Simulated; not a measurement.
WS2: single-point calculation (part 2 of 2)

Continued. System: WS2 (P-3m1, 54 atoms in the cell). Method: DFT PBE, scalar-relativistic, plane waves, PAW, no spin polarisation; cutoff 420 eV, 3×3×1 k-mesh, Gaussian smearing of 0.05 eV. The structure derives from a Materials Project entry.

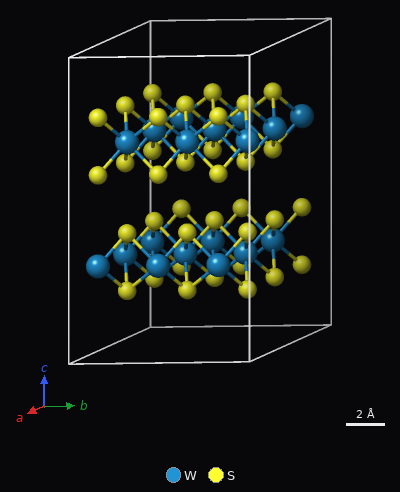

*The structure (ball-and-stick view of the cell of the calculation, with the vacuum cut short, seen slightly off an axis). An atom can appear more than once, as a periodic image.*

**Output, continued**
```
  k-point 0: bands = ["-71.0502", "-71.0502", "-71.0376", "-71.0376", "-71.0376", "-71.0376", "-71.0376", "-71.0376", "-71.0376", "-71.0376", ... 61 levels left out ..., "-35.1819", "-11.9297", "-11.8756", "-10.4549", "-10.4549", "-10.4549", "-10.4549", "-10.4549", "-10.4549", "-10.4100", "-10.4100", "-10.4100", "-10.4100", "-10.4100", "-10.4100", "-10.2798", "-10.1731", "-9.7417", "-9.7417", "-9.7417", "-9.7417", "-9.7417", "-9.7417", "-9.6846", "-9.6846", "-9.6846", "-9.6846", "-9.6846", "-9.6846",
      "-9.4719", "-9.4719", "-9.4719", "-9.4719", "-9.3441", "-9.3441", "-9.3441", "-9.3441", "-3.6310", "-3.3134", "-2.9634", "-2.9634", "-2.9634", "-2.9634", "-2.9634", "-2.9634", "-2.9168", "-2.9168", "-2.8767", "-2.8767", "-2.8698", "-2.8698", "-2.8698", "-2.8698", "-2.8698", "-2.8698", "-2.4816", "-2.4816", "-2.4816", "-2.4816", "-1.8035", "-1.8035", "-1.8035", "-1.8035", "-1.8035", "-1.8035", "-1.6405", "-1.6405", "-1.6277", "-1.6277",
      "-1.6277", "-1.6277", "-1.6277", "-1.6277", "-1.5948", "-1.5948", "-1.5948", "-1.5948", "-1.5948", "-1.5948", "-1.5785", "-1.5785", "-1.4469", "-1.4469", "-1.4469", "-1.4469", "-1.4469", "-1.4469", "-1.0294", "-1.0294", "-1.0294", "-1.0294", "-0.3455", "-0.3455", "-0.3455", "-0.3455", "-0.2311", "-0.2311", "-0.2311", "-0.2311", "-0.2311", "-0.2311", "-0.2132", "-0.2132", "-0.2132", "-0.2132", "-0.2132", "-0.2132", "-0.0215", "-0.0215",
      "-0.0185", "-0.0185", "0.4304", "0.5528", "0.5528", "0.5528", "0.5528", "0.8928", "0.8928", "0.8928", "0.8928", "0.8928", "0.8928", "1.1068", "1.1068", "1.1068", "1.1068", "1.1068", "1.1068", "1.1987", "1.2212", "1.2212", "1.2212", "1.2212", "1.2212", "1.2212", "1.2216", "1.2216", "1.2328", "1.2328", "1.2494", "1.2494", "1.2494", "1.2494", "1.2494", "1.2494", "1.6609", "1.6609", "1.6609", "1.6609",
      "1.6609", "1.6609", "1.7437", "1.7437", "1.7437", "1.7437", "1.7437", "1.7437", "2.7272", "2.8511", "2.8511", "2.9065", "2.9065", "3.2101", "4.6764", "4.6764", "4.6764", "4.6764", "5.3767", "5.3767", "5.3767", "5.3767", "5.3767", "5.3767", "5.4388", "5.4388", "5.4388", "5.4388", "5.4388", "5.4388", "5.4799", "5.4799", "5.4799", "5.4799", "5.4799", "5.4799", "5.6708", "5.6708", "5.6708", "5.6708",
      "5.6708", "5.6708", "5.7774", "5.7774", "5.7806", "5.7806", "5.9412", "5.9412", "5.9836", "5.9836", "6.0743"]
  k-point 1: bands = ["-71.0482", "-71.0482", "-71.0432", "-71.0432", "-71.0394", "-71.0394", "-71.0394", "-71.0394", "-71.0348", "-71.0348", ... 61 levels left out ..., "-35.1912", "-11.7282", "-11.6741", "-11.1786", "-11.1263", "-10.7082", "-10.7082", "-10.6596", "-10.6596", "-10.2050", "-10.1042", "-10.0386", "-10.0386", "-10.0026", "-10.0026", "-10.0021", "-9.9187", "-9.8866", "-9.8574", "-9.8283", "-9.8283", "-9.7608", "-9.7608", "-9.6421", "-9.6421", "-9.6215", "-9.6215", "-9.5876", "-9.5876",
      "-9.5480", "-9.5480", "-9.5462", "-9.5179", "-9.4233", "-9.4233", "-9.4039", "-9.4039", "-3.5506", "-3.4786", "-3.3944", "-3.1600", "-3.1600", "-3.0908", "-3.0908", "-3.0775", "-2.9393", "-2.9393", "-2.8915", "-2.8915", "-2.8445", "-2.6479", "-2.6479", "-2.6300", "-2.6300", "-2.6195", "-2.6195", "-2.5585", "-2.4694", "-2.4694", "-2.2193", "-2.1457", "-2.0929", "-2.0929", "-2.0513", "-2.0513", "-1.7895", "-1.7895", "-1.6525", "-1.6525",
      "-1.6208", "-1.5591", "-1.5591", "-1.4843", "-1.4406", "-1.4292", "-1.4030", "-1.4030", "-1.3703", "-1.3703", "-1.2902", "-1.2902", "-1.2587", "-1.2587", "-1.1594", "-1.1594", "-0.8541", "-0.6378", "-0.6376", "-0.6376", "-0.6244", "-0.6244", "-0.5470", "-0.5470", "-0.5301", "-0.5245", "-0.5245", "-0.5207", "-0.5135", "-0.5114", "-0.4876", "-0.4876", "-0.4776", "-0.4776", "-0.4121", "-0.4121", "-0.3597", "-0.3597", "-0.0452", "0.1742",
      "0.1797", "0.3084", "0.3245", "0.3391", "0.6205", "0.6205", "0.6620", "0.6620", "0.6751", "0.6853", "0.6853", "0.6880", "0.6960", "0.6960", "0.7394", "0.7394", "0.7620", "0.8340", "0.8340", "0.8533", "0.9183", "0.9315", "0.9666", "0.9666", "1.0479", "1.0479", "1.2133", "1.3552", "1.3552", "1.3817", "1.5058", "1.5058", "1.5157", "1.5290", "1.5723", "1.6921", "1.8466", "1.9233", "1.9669", "1.9669",
      "1.9895", "1.9895", "2.0490", "2.0490", "2.0898", "2.0898", "2.2001", "2.2600", "2.4665", "2.4665", "2.5209", "2.5209", "2.6514", "2.9777", "4.8803", "4.8803", "5.0744", "5.1680", "5.1680", "5.1875", "5.1875", "5.2418", "5.2418", "5.3076", "5.3076", "5.4217", "5.4707", "5.4957", "5.5276", "5.5352", "5.5352", "5.6087", "5.6100", "5.6100", "5.6430", "5.6698", "5.6863", "5.7330", "5.7610", "5.7632",
      "5.7632", "5.8140", "5.8584", "5.9447", "5.9447", "5.9510", "5.9510", "5.9728", "5.9728", "5.9918", "6.0807"]
  k-point 2: bands = ["-71.0447", "-71.0447", "-71.0447", "-71.0447", "-71.0447", "-71.0447", "-71.0351", "-71.0351", "-71.0351", "-71.0351", ... 61 levels left out ..., "-35.2111", "-11.3518", "-11.3518", "-11.3518", "-11.2986", "-11.2986", "-11.2986", "-10.1006", "-10.1006", "-10.1006", "-10.0653", "-10.0653", "-10.0653", "-10.0620", "-10.0620", "-10.0620", "-9.9762", "-9.9762", "-9.9762", "-9.7297", "-9.7297", "-9.7297", "-9.7073", "-9.7073", "-9.7073", "-9.5997", "-9.5997", "-9.5997", "-9.5551",
      "-9.5551", "-9.5551", "-9.4789", "-9.4789", "-9.4789", "-9.4595", "-9.4595", "-9.4595", "-3.4562", "-3.4562", "-3.4562", "-3.3869", "-3.3869", "-3.3869", "-2.9790", "-2.9790", "-2.9790", "-2.7993", "-2.7993", "-2.7993", "-2.7475", "-2.7475", "-2.7475", "-2.6689", "-2.6689", "-2.6689", "-2.4104", "-2.4104", "-2.4104", "-2.3884", "-2.3884", "-2.3884", "-2.0290", "-2.0290", "-2.0290", "-1.9952", "-1.9952", "-1.9952", "-1.5748", "-1.5748",
      "-1.5748", "-1.4651", "-1.4651", "-1.4651", "-1.3973", "-1.3973", "-1.3973", "-1.3376", "-1.3376", "-1.3376", "-1.2175", "-1.2175", "-1.2175", "-1.2104", "-1.2104", "-1.2104", "-0.8041", "-0.8041", "-0.8041", "-0.6084", "-0.6084", "-0.6084", "-0.5978", "-0.5978", "-0.5978", "-0.5504", "-0.5504", "-0.5504", "-0.5306", "-0.5306", "-0.5306", "-0.2475", "-0.2475", "-0.2475", "-0.0488", "-0.0488", "-0.0488", "-0.0144", "-0.0144", "-0.0144",
      "0.1819", "0.1819", "0.1819", "0.2246", "0.2246", "0.2246", "0.4769", "0.4769", "0.4769", "0.4835", "0.4835", "0.4835", "0.6876", "0.6876", "0.6876", "0.7435", "0.7435", "0.7435", "0.7625", "0.7625", "0.7625", "0.8448", "0.8448", "0.8448", "1.2104", "1.2104", "1.2104", "1.2201", "1.2201", "1.2201", "1.5302", "1.5302", "1.5302", "1.7942", "1.7942", "1.7942", "2.1053", "2.1053", "2.1053", "2.1099",
      "2.1099", "2.1099", "2.2648", "2.2648", "2.2648", "2.3303", "2.3303", "2.3303", "2.3913", "2.3913", "2.3913", "2.5042", "2.5042", "2.5042", "5.0520", "5.0520", "5.0520", "5.0523", "5.0523", "5.0523", "5.3241", "5.3241", "5.3241", "5.4042", "5.4042", "5.4042", "5.5324", "5.5324", "5.5324", "5.5883", "5.5883", "5.5883", "5.5987", "5.5987", "5.5987", "5.6136", "5.6136", "5.6136", "5.6378", "5.6378",
      "5.6378", "5.7868", "5.7868", "5.7868", "5.9731", "5.9731", "5.9731", "6.0023", "6.0023", "6.0023", "6.1344"]
```

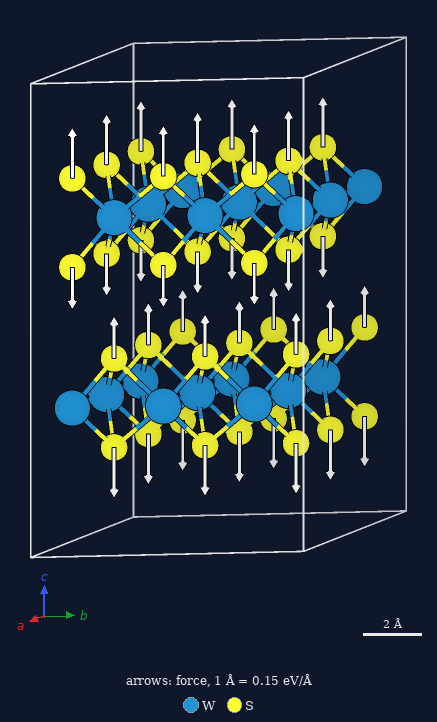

*Forces on the atoms as white arrows (ball-and-stick view of the cell of the calculation, with the vacuum cut short, seen slightly off an axis); the smallest are left out.*

The largest act on S19, S20, S21, S22, S23, S24 and 12 more (0.27 eV/Å); S28, S29, S30, S31, S32, S33 and 12 more (0.23 eV/Å). Atoms are counted from 1 in the order of the input and aren't labelled in the picture. The geometry is not a stationary point of this energy.

This output came from the following input.

**Input**
```yaml
crystal:
  lattice:
    - [9.549626, 0.0, 0.0]
    - [-4.774813, 8.270218, 0.0]
    - [0.0, 0.0, 23.668763]
  atoms:
    - { symbol: W, position: [0.111111, 0.222222, 0.637318] }
    - { symbol: W, position: [0.111111, 0.555556, 0.637318] }
    - { symbol: W, position: [0.111111, 0.888889, 0.637318] }
    - { symbol: W, position: [0.444444, 0.222222, 0.637318] }
    - { symbol: W, position: [0.444444, 0.555556, 0.637318] }
    - { symbol: W, position: [0.444444, 0.888889, 0.637318] }
    - { symbol: W, position: [0.777778, 0.222222, 0.637318] }
    - { symbol: W, position: [0.777778, 0.555556, 0.637318] }
    - { symbol: W, position: [0.777778, 0.888889, 0.637318] }
    - { symbol: W, position: [0.222222, 0.111111, 0.362682] }
    - { symbol: W, position: [0.222222, 0.444444, 0.362682] }
    - { symbol: W, position: [0.222222, 0.777778, 0.362682] }
    - { symbol: W, position: [0.555556, 0.111111, 0.362682] }
    - { symbol: W, position: [0.555556, 0.444444, 0.362682] }
    - { symbol: W, position: [0.555556, 0.777778, 0.362682] }
    - { symbol: W, position: [0.888889, 0.111111, 0.362682] }
    - { symbol: W, position: [0.888889, 0.444444, 0.362682] }
    - { symbol: W, position: [0.888889, 0.777778, 0.362682] }
    - { symbol: S, position: [0.111111, 0.222222, 0.296816] }
    - { symbol: S, position: [0.111111, 0.555556, 0.296816] }
    - { symbol: S, position: [0.111111, 0.888889, 0.296816] }
    - { symbol: S, position: [0.444444, 0.222222, 0.296816] }
    - { symbol: S, position: [0.444444, 0.555556, 0.296816] }
    - { symbol: S, position: [0.444444, 0.888889, 0.296816] }
    - { symbol: S, position: [0.777778, 0.222222, 0.296816] }
    - { symbol: S, position: [0.777778, 0.555556, 0.296816] }
    - { symbol: S, position: [0.777778, 0.888889, 0.296816] }
    - { symbol: S, position: [0.222222, 0.111111, 0.571442] }
    - { symbol: S, position: [0.222222, 0.444444, 0.571442] }
    - { symbol: S, position: [0.222222, 0.777778, 0.571442] }
    - { symbol: S, position: [0.555556, 0.111111, 0.571442] }
    - { symbol: S, position: [0.555556, 0.444444, 0.571442] }
    - { symbol: S, position: [0.555556, 0.777778, 0.571442] }
    - { symbol: S, position: [0.888889, 0.111111, 0.571442] }
    - { symbol: S, position: [0.888889, 0.444444, 0.571442] }
    - { symbol: S, position: [0.888889, 0.777778, 0.571442] }
    - { symbol: S, position: [0.111111, 0.222222, 0.428558] }
    - { symbol: S, position: [0.111111, 0.555556, 0.428558] }
    - { symbol: S, position: [0.111111, 0.888889, 0.428558] }
    - { symbol: S, position: [0.444444, 0.222222, 0.428558] }
    - { symbol: S, position: [0.444444, 0.555556, 0.428558] }
    - { symbol: S, position: [0.444444, 0.888889, 0.428558] }
    - { symbol: S, position: [0.777778, 0.222222, 0.428558] }
    - { symbol: S, position: [0.777778, 0.555556, 0.428558] }
    - { symbol: S, position: [0.777778, 0.888889, 0.428558] }
    - { symbol: S, position: [0.222222, 0.111111, 0.703184] }
    - { symbol: S, position: [0.222222, 0.444444, 0.703184] }
    - { symbol: S, position: [0.222222, 0.777778, 0.703184] }
    - { symbol: S, position: [0.555556, 0.111111, 0.703184] }
    - { symbol: S, position: [0.555556, 0.444444, 0.703184] }
    - { symbol: S, position: [0.555556, 0.777778, 0.703184] }
    - { symbol: S, position: [0.888889, 0.111111, 0.703184] }
    - { symbol: S, position: [0.888889, 0.444444, 0.703184] }
    - { symbol: S, position: [0.888889, 0.777778, 0.703184] }
basis:
  ecutwfc: 420
  fft_grid_basis: typed
kpoints:
  mp_grid: { grid: [3, 3, 1] }
hamiltonian:
  xc: pbe
  pseudopotentials: { kind: paw }
scf:
  occupations: { method: gaussian, width: 0.05 }
output:
  forces: true
  stress: false
  eigenvalues: true
  bader: false
  write_density: true
  volumetric_format: npy
```

Launch command:
```bash
dft run input.yaml --threads 8 --pin off --max-ram 16384MiB --backend cpu --events-out ev --progress --plain --runs-dir out
```

**Key numbers**

| quantity | value |
| --- | --- |
| outcome | converged |
| space group (tolerance 0.01 Å) | P-3m1 (164) |
| electrons treated | 468 |
| free energy | −219445.6925 eV |
| Fermi energy | 3.942 eV |
| gap on the k-point mesh | 1.47 eV |
| largest force (length of the vector) | 0.272 eV/Å |
| hardware | 8 threads of Arm Neoverse V1, 24 GiB of memory available, shared host |
| wall time | 23 s (CPU time 2.8 min) |
| peak memory | 7.1 GiB |

**Remarks**

The program warns: the structure was made exactly symmetric. Spin–orbit coupling is left out, which matters for W.
